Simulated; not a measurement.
A series of calculations on BC₂₄

## 1. Relaxation

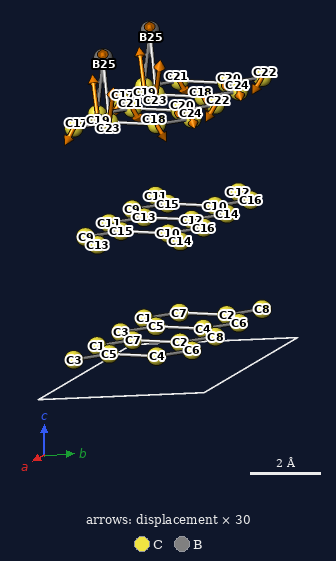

A constrained relaxation of a slab of composition BC$_{24}$ (cut from the Fmmm phase). The starting structure is drawn; orange arrows show the displacements, 30 times their true length.

Style: ball-and-stick. Shown: the 2 × 1 repeat of the cell, outlined in the plane, without the vacuum, slightly off an axis.

Case: B at the far end of a hop. The slab is the (0 0 1) face of C with B on it. 8 atoms are held fixed.

These are results of DFT PBE+D3(BJ), scalar-relativistic, plane waves, PAW, not measurements.

The input:
```yaml
crystal:
  lattice:
    - [4.9312517595, 0.0, 0.0]
    - [-2.4656258798, 4.2683435428, 0.0]
    - [0.0, 0.0, 25.7842703282]
  atoms:
    - { symbol: C, position: [0.3333498312, 0.1666996623, 0.3296583495] }
    - { symbol: C, position: [0.3333498311, 0.6666996623, 0.3296583495] }
    - { symbol: C, position: [0.8333498311, 0.1666996623, 0.3296583495] }
    - { symbol: C, position: [0.8333498311, 0.6666996623, 0.3296583495] }
    - { symbol: C, position: [0.6666501688, 0.3333003377, 0.3296583495] }
    - { symbol: C, position: [0.6666501688, 0.8333003377, 0.3296583495] }
    - { symbol: C, position: [0.1666501688, 0.3333003377, 0.3296583495] }
    - { symbol: C, position: [0.1666501689, 0.8333003377, 0.3296583495] }
    - { symbol: C, position: [0.5833498311, 0.1666996623, 0.4612166648] }
    - { symbol: C, position: [0.5833498311, 0.6666996623, 0.4612166648] }
    - { symbol: C, position: [0.0833498312, 0.1666996623, 0.4612166648] }
    - { symbol: C, position: [0.0833498311, 0.6666996623, 0.4612166648] }
    - { symbol: C, position: [0.9166501688, 0.3333003377, 0.4612166648] }
    - { symbol: C, position: [0.9166501688, 0.8333003377, 0.4612166648] }
    - { symbol: C, position: [0.4166501688, 0.3333003377, 0.4612166648] }
    - { symbol: C, position: [0.4166501689, 0.8333003377, 0.4612166648] }
    - { symbol: C, position: [0.8333498311, 0.1666996623, 0.59277498] }
    - { symbol: C, position: [0.8333498311, 0.6666996623, 0.59277498] }
    - { symbol: C, position: [0.3333498312, 0.1666996623, 0.59277498] }
    - { symbol: C, position: [0.3333498311, 0.6666996623, 0.59277498] }
    - { symbol: C, position: [0.1666501688, 0.3333003377, 0.59277498] }
    - { symbol: C, position: [0.1666501689, 0.8333003377, 0.59277498] }
    - { symbol: C, position: [0.6666501688, 0.3333003377, 0.59277498] }
    - { symbol: C, position: [0.6666501688, 0.8333003377, 0.59277498] }
    - { symbol: B, position: [0.5039282921, 1.2512556149, 0.6609222445], spin: 1.0 }
basis:
  ecutwfc: 420
kpoints:
  mp_grid: { grid: [6, 6, 1] }
hamiltonian:
  xc: pbe
  dispersion: d3bj
scf:
  occupations: { method: gaussian, width: 0.05 }
output:
  forces: true
  eigenvalues: true
  populations: true
magnetization:
  spin_polarized: true
relax:
  adjacent_minimum: "off"
  f_tol: 0.02
  max_steps: 70
  constraints: [{ sites: [0, 1, 2, 3, 4, 5, 6, 7] }]
efield:
  axis: 3
  dipole_correction: true
  ramp_width: 0.04
```

Command:
```bash
dft run input.yaml --threads 4 --pin off --max-ram 10240MiB --backend cpu --events-out ev --progress --plain --runs-dir out
```

Atoms of which element are displaced furthest, and by how much?

Carbon: up to 0.042 Å, against 0.016 Å for boron.

What did the optimiser do to the structure, and how much energy did it gain?

The atom that moves furthest is C23 (0.042 Å at 26° to the normal (+c side)). Largest moves by element: C 0.042 Å, B 0.016 Å. The lattice vectors keep their values. Among the contacts that change: C19–C23 1.423 → 1.458 Å, C19–B25 1.902 → 1.875 Å, C20–C24 1.423 → 1.441 Å, C23–B25 1.890 → 1.873 Å. After 7 accepted moves (11 points after the start) the energy has fallen by 52.4 meV per cell of the calculation. Largest force component: 0.95 eV/Å at the start, 0.014 eV/Å at the end. The line search rejected the trial steps at points 5, 7 of the run, counted from 0. 2 steps only repeated the SCF at the same geometry. The program noted that the starting moments weren't kept.

Limits of the set-up: the periodic images lie only 4.9 Å apart, so the values are limited by the cell's size.

## 2. Relaxation

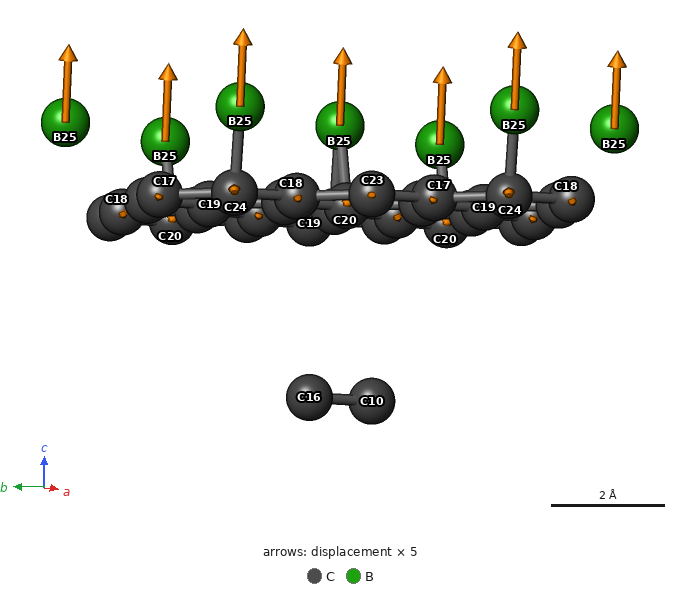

This is a constrained relaxation of a slab of composition BC24 (cut from the Fmmm phase). The starting structure is drawn; orange arrows show the displacements, magnified 5 times.

A ball-and-stick model of the atoms within 5.0 Å of the atom that moves most (axes of the 2 × 2 repeat of the cell, outlined in the plane, without the vacuum (origin shifted)), seen from a free direction.

Case: B put near a bridge C-C site. The slab is the (0 0 1) face of C with B on it. 8 atoms are held fixed.

The calculation used DFT PBE+D3(BJ), scalar-relativistic, plane waves, PAW.

Input
```yaml
crystal:
  lattice:
    - [4.9312517595, 0.0, 0.0]
    - [-2.4656258798, 4.2683435428, 0.0]
    - [0.0, 0.0, 25.7842703282]
  atoms:
    - { symbol: C, position: [0.3333498312, 0.1666996623, 0.3296583495] }
    - { symbol: C, position: [0.3333498311, 0.6666996623, 0.3296583495] }
    - { symbol: C, position: [0.8333498312, 0.1666996623, 0.3296583495] }
    - { symbol: C, position: [0.8333498311, 0.6666996623, 0.3296583495] }
    - { symbol: C, position: [0.6666501688, 0.3333003377, 0.3296583495] }
    - { symbol: C, position: [0.6666501688, 0.8333003377, 0.3296583495] }
    - { symbol: C, position: [0.1666501688, 0.3333003377, 0.3296583495] }
    - { symbol: C, position: [0.1666501688, 0.8333003377, 0.3296583495] }
    - { symbol: C, position: [0.5833498311, 0.1666996623, 0.4612166648] }
    - { symbol: C, position: [0.5833498311, 0.6666996623, 0.4612166648] }
    - { symbol: C, position: [0.0833498312, 0.1666996623, 0.4612166648] }
    - { symbol: C, position: [0.0833498311, 0.6666996623, 0.4612166648] }
    - { symbol: C, position: [0.9166501688, 0.3333003377, 0.4612166648] }
    - { symbol: C, position: [0.9166501688, 0.8333003377, 0.4612166648] }
    - { symbol: C, position: [0.4166501688, 0.3333003377, 0.4612166648] }
    - { symbol: C, position: [0.4166501688, 0.8333003377, 0.4612166648] }
    - { symbol: C, position: [0.8333498312, 0.1666996623, 0.59277498] }
    - { symbol: C, position: [0.8333498311, 0.6666996623, 0.59277498] }
    - { symbol: C, position: [0.3333498312, 0.1666996623, 0.59277498] }
    - { symbol: C, position: [0.3333498311, 0.6666996623, 0.59277498] }
    - { symbol: C, position: [0.1666501688, 0.3333003377, 0.59277498] }
    - { symbol: C, position: [0.1666501688, 0.8333003377, 0.59277498] }
    - { symbol: C, position: [0.6666501688, 0.3333003377, 0.59277498] }
    - { symbol: C, position: [0.6666501688, 0.8333003377, 0.59277498] }
    - { symbol: B, position: [0.5162672472, 0.7581999023, 0.6501743162], spin: 1.0 }
basis:
  ecutwfc: 420
kpoints:
  mp_grid: { grid: [6, 6, 1] }
hamiltonian:
  xc: pbe
  dispersion: d3bj
scf:
  occupations: { method: gaussian, width: 0.05 }
output:
  forces: true
  eigenvalues: true
  populations: true
  write_density: true
  write_potential: true
  elf: true
  volumetric_format: npy
magnetization:
  spin_polarized: true
relax:
  adjacent_minimum: "off"
  f_tol: 0.02
  max_steps: 70
  constraints: [{ sites: [0, 1, 2, 3, 4, 5, 6, 7] }]
efield:
  axis: 3
  dipole_correction: true
  ramp_width: 0.04
```

Command:
```bash
dft run input.yaml --threads 4 --pin off --max-ram 10240MiB --backend cpu --events-out ev --progress --plain --runs-dir out
```

Question: Atoms of which element are displaced furthest, and by how much?

Answer: Boron: up to 0.28 Å, against 0.04 Å for carbon.

Question: What happened in the run?

Answer: B25 moves most: 0.28 Å at 11° to the normal (+c side). Largest moves by element: B 0.28 Å, C 0.04 Å. The cell doesn't change. Among the contacts that change: C24–B25 1.613 → 1.867 Å, C20–B25 1.673 → 1.878 Å, C20–C24 1.423 → 1.457 Å, C19–C23 1.423 → 1.441 Å. Bond angles that change, for instance: C24–C20–B25 62.2° → 66.7°. The energy falls by 0.481 eV per cell of the calculation in 7 accepted moves (9 points after the start). The largest force component goes from 3.6 to 0.015 eV/Å. The line search rejected the trial step at point 4 of the run, counted from 0. 1 step only repeated the SCF at the same geometry. The program noted that the starting moments weren't kept.

Limits of the set-up: the periodic images lie only 4.9 Å apart, so the values are limited by the cell's size.

## 3. Path

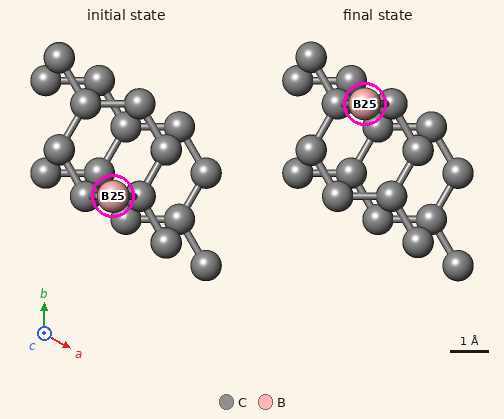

The two relaxed end points of a path for a slab of composition BC24 (cut from the Fmmm phase) (25 atoms in the cell). Style: ball-and-stick. Shown: the simulation cell, with the vacuum cut short (origin moved), along the c axis. The moving atom is ringed, with any periodic copies. Bonds to atoms that aren't drawn are left out.

All numbers below come from DFT PBE+D3(BJ), scalar-relativistic, plane waves, PAW.

Settings: plane-wave cutoff 420 eV; k-point mesh 6 × 6 × 1; Gaussian smearing 0.05 eV; 5 movable images; climbing image.

Start:
```
C B
1.0
     4.93125    0.00000    0.00000
    -2.46563    4.26834    0.00000
     0.00000    0.00000   25.78427
C B
24 1
Direct
  0.33335 0.16670 0.32966
  0.33335 0.66670 0.32966
  0.83335 0.16670 0.32966
  0.83335 0.66670 0.32966
  0.66665 0.33330 0.32966
  0.66665 0.83330 0.32966
  0.16665 0.33330 0.32966
  0.16665 0.83330 0.32966
  0.58368 0.16727 0.46090
  0.58367 0.66726 0.46093
  0.08370 0.16728 0.46091
  0.08368 0.66727 0.46093
  0.91708 0.33407 0.46091
  0.91709 0.83409 0.46093
  0.41709 0.33408 0.46090
  0.41710 0.83409 0.46093
  0.83536 0.16929 0.59186
  0.83527 0.66529 0.59187
  0.33258 0.16583 0.59218
  0.33060 0.66487 0.59400
  0.16727 0.33137 0.59188
  0.16737 0.83523 0.59190
  0.66997 0.33470 0.59217
  0.67192 0.83565 0.59405
  0.50393 0.75126 0.66092
```

End:
```
CELL_PARAMETERS angstrom
4.93125 0.00000 0.00000
-2.46563 4.26834 0.00000
0.00000 0.00000 25.78427
ATOMIC_POSITIONS crystal
C 0.33335 0.16670 0.32966
C 0.33335 0.66670 0.32966
C 0.83335 0.16670 0.32966
C 0.83335 0.66670 0.32966
C 0.66665 0.33330 0.32966
C 0.66665 0.83330 0.32966
C 0.16665 0.33330 0.32966
C 0.16665 0.83330 0.32966
C 0.58337 0.16667 0.46116
C 0.58339 0.66669 0.46113
C 0.08339 0.16668 0.46115
C 0.08340 0.66669 0.46113
C 0.91679 0.33350 0.46115
C 0.91678 0.83349 0.46113
C 0.41681 0.33351 0.46116
C 0.41679 0.83349 0.46113
C 0.83430 0.16504 0.59212
C 0.83440 0.66906 0.59210
C 0.32965 0.16465 0.59422
C 0.33165 0.66563 0.59244
C 0.16638 0.33507 0.59212
C 0.16628 0.83107 0.59210
C 0.67101 0.33546 0.59424
C 0.66902 0.83448 0.59244
B 0.50071 0.25017 0.66119
```

> What barrier does the band find between them, and by what path?

The two ends have the same energy, and the highest point, image 3, lies 0.064 eV above the start. The B atom travels furthest, 2.47 Å from end to end, on a straight line. At the highest image its nearest neighbour (C) is 2.28 Å away, against 1.87 Å at the start, and the surrounding atoms stand up to 0.04 Å off the mean of their end positions. Breaking: 2 B–C (1.87–1.88 → 3.12 Å). Forming: 2 B–C (3.12 → 1.87–1.88 Å). The band converged in 7 iterations, with a climbing image at the top.

Energies of the converged images:

| image | path (Å) | E (eV) |
| --- | --- | --- |
| 0 | 0.00 | 0.000 |
| 1 | 0.47 | 0.012 |
| 2 | 0.94 | 0.046 |
| 3 | 1.41 | 0.064 |
| 4 | 1.87 | 0.046 |
| 5 | 2.34 | 0.013 |
| 6 | 2.81 | 0.000 |

The geometry at the top of the path:

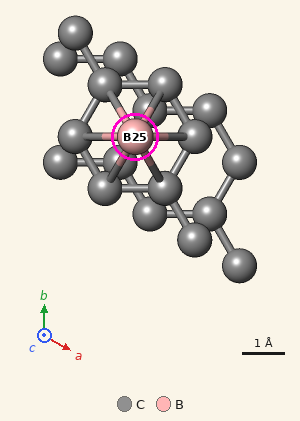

Limits of the set-up: the periodic images lie only 4.9 Å apart, so the values are limited by the cell's size.

Wall-clock times with 25 atoms in the input: PBE+D3(BJ) relaxation (2 runs), 14 to 15 min each; PBE+D3(BJ) path search, 17 min. They ran on 4 threads of Arm Neoverse V1. The times give a sense of scale, and aren't a controlled comparison. The hosts were shared, and the program was a development build.
